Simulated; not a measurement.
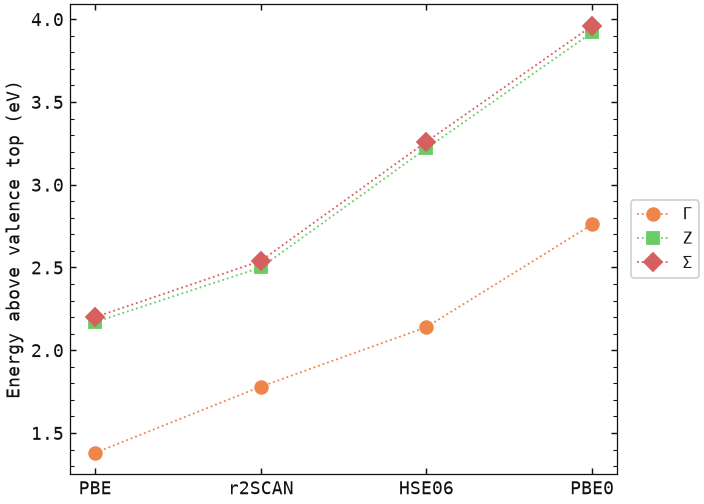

Lowest conduction level at each named k point, counted from the valence-band top at Γ, by several methods on one cell of AuCl, space group I4_1/amd (No. 141), 8 atoms in the primitive cell, relaxed with r2SCAN+rVV10; a = 6.724 Å, c = 8.587 Å (tetragonal axes). All runs are without spin-orbit coupling and carry no moments. In reduced coordinates of the cell that was run, Z is (0.5, 0.5, −0.5) and Σ is (−0.403, 0.403, 0.403).

> Does PBE0 shift these levels rigidly from PBE?

The shifts are +1.38 eV at Γ, +1.75 eV at Z and +1.76 eV at Σ, and at points that aren't plotted +1.92 eV (X), +1.83 eV (N), +1.84 eV (P) and +1.78 eV (Y): over the named points that both runs hold, a spread of 0.54 eV on a mean of 1.75 eV, so one shift doesn't describe them.

> How do the methods rank at Γ?

From low to high: PBE 1.38, r2SCAN 1.78, HSE06 2.14, PBE0 2.76 eV.

> Do the methods agree on which of these conduction levels is lowest?

Yes: all put it at Γ.

| method | program | Γ (eV) | Z (eV) | Σ (eV) |
| --- | --- | --- | --- | --- |
| PBE | unnamed code | 1.38 | 2.17 | 2.20 |
| r2SCAN | unnamed code | 1.78 | 2.50 | 2.54 |
| HSE06 | unnamed code | 2.14 | 3.22 | 3.26 |
| PBE0 | unnamed code | 2.76 | 3.92 | 3.96 |

Settings. PBE: built-in PAW set, 6×6×6 k mesh, 420 eV cutoff, Fermi-Dirac smearing of 0.02 eV. r2SCAN: built-in PAW set, 6×6×6 k mesh, 500 eV cutoff, fixed occupations. HSE06: built-in PAW set, 4×4×4 k mesh, 420 eV cutoff, fixed occupations. PBE0: built-in PAW set, 4×4×4 k mesh, 420 eV cutoff, fixed occupations.

Spin-orbit coupling is left out, which matters for Au. The cell comes from a database of computed structures, and whether it is the stable form of this composition wasn't checked. r2SCAN, HSE06 and PBE0: the PAW data sets were made with another functional. LDA, GGA and most meta-GGA functionals understate gaps. HSE06 and PBE0: the k mesh is thin for exact exchange. In reduced coordinates of the cell that was run, X is (0, 0, 0.5), N is (0, 0.5, 0), P is (0.25, 0.25, 0.25) and Y is (−0.307, 0.307, 0.5).

Wall-clock times with 8 atoms in the input: PBE band structure, 13 s; r2SCAN single point, 15 s; HSE06 single point, 3.3 min; PBE0 single point, 3.4 min. They ran on 4 threads of Arm Neoverse V1. Launch command: `dft run input.yaml --threads 4 --pin off --max-ram 5529MiB --backend cpu --events-out ev --progress --plain --runs-dir out`. Each time covers all that its run computed. The hosts were shared, and the program was a development build.
